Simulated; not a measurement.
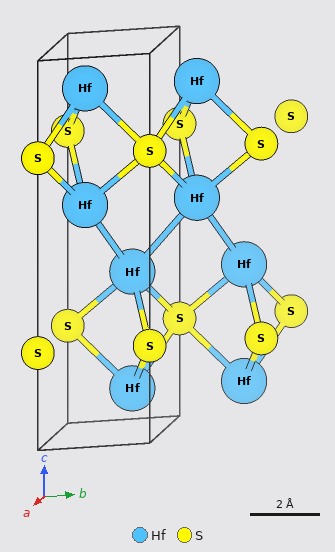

The starting point is solid Hf₂S (set up in P6_3/mmc). Style: ball-and-stick. Shown: the cell of the calculation, repeated 1 × 2 × 1 with one cell outlined, slightly off an axis.

Theory: DFT r2SCAN, scalar-relativistic, plane waves, PAW. Settings: plane-wave cutoff 500 eV; k-point mesh 12 × 12 × 4; occupations gaussian; smearing width 0.1 eV; no spin polarisation.

Change: Biaxial strain in the a–b plane, +3.0 %, is applied. The c axis and the atoms are relaxed.

The input:
```yaml
crystal:
  lattice:
    - [3.4828722355, 0.0, 0.0]
    - [-1.7414361177, 3.016255834, 0.0]
    - [0.0, 0.0, 11.5296137515]
  atoms:
    - { symbol: Hf, position: [0.6666666667, 0.3333333333, 0.8993851948] }
    - { symbol: Hf, position: [0.3333333333, 0.6666666667, 0.3993851948] }
    - { symbol: Hf, position: [0.6666666667, 0.3333333333, 0.6006148052] }
    - { symbol: Hf, position: [0.3333333333, 0.6666666667, 0.1006148052] }
    - { symbol: S, position: [0.0, 0.0, 0.75] }
    - { symbol: S, position: [0.0, 0.0, 0.25] }
basis:
  ecutwfc: 500
kpoints:
  mp_grid: { grid: [12, 12, 4] }
hamiltonian:
  xc: r2scan
scf:
  occupations: { method: gaussian, width: 0.1 }
output:
  forces: true
  stress: true
  eigenvalues: true
relax:
  adjacent_minimum: "off"
  f_tol: 0.008
  max_steps: 40
  cell: { stress_tol: 0.015, fix: [a, b, gamma] }
```

Run as
```bash
dft run input.yaml --threads 1 --pin off --max-ram 2560MiB --backend cpu --events-out ev --progress --plain --runs-dir out
```

What does the calculation give for the changed structure?

Answer. The drawn cell changes as follows: a = b 3.381 → 3.483 Å (+3.0 %), c 11.741 → 11.535 Å (−1.8 %); the volume changes by +4.2 %. The largest moves relative to the cell, 0.007 Å, are those of Hf1, Hf2, Hf3 and Hf4. Hf4 goes along +c. S stays in place. Among the bonded contacts that change: Hf–S 2.627 → 2.646 Å, Hf–Hf 3.059 → 3.076 Å. The space group stays P6_3/mmc (No. 194). Energy change: +25.4 meV per atom. Pressure: 0.0 GPa before, −4.6 GPa after. The principal stresses (compression positive) are 0.0 GPa along c and −6.8 GPa across it.

Drawn alike, the variant:

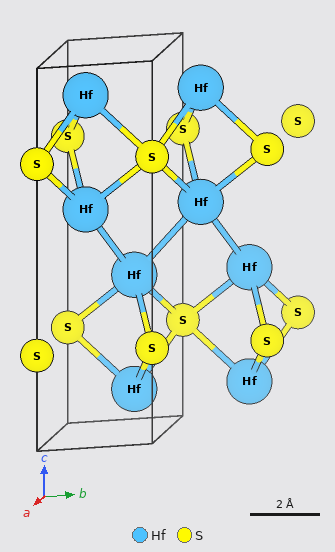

Wall-clock times with 6 atoms in the input, where recorded: r2SCAN single point, 28 s on one thread of Intel Xeon 6975P-C (Granite Rapids); r2SCAN cell relaxation, 4.1 min on one thread of AMD EPYC 7R43 (Zen 3). The times give a sense of scale, and aren't a controlled comparison. The hosts were shared, and the program was a development build.
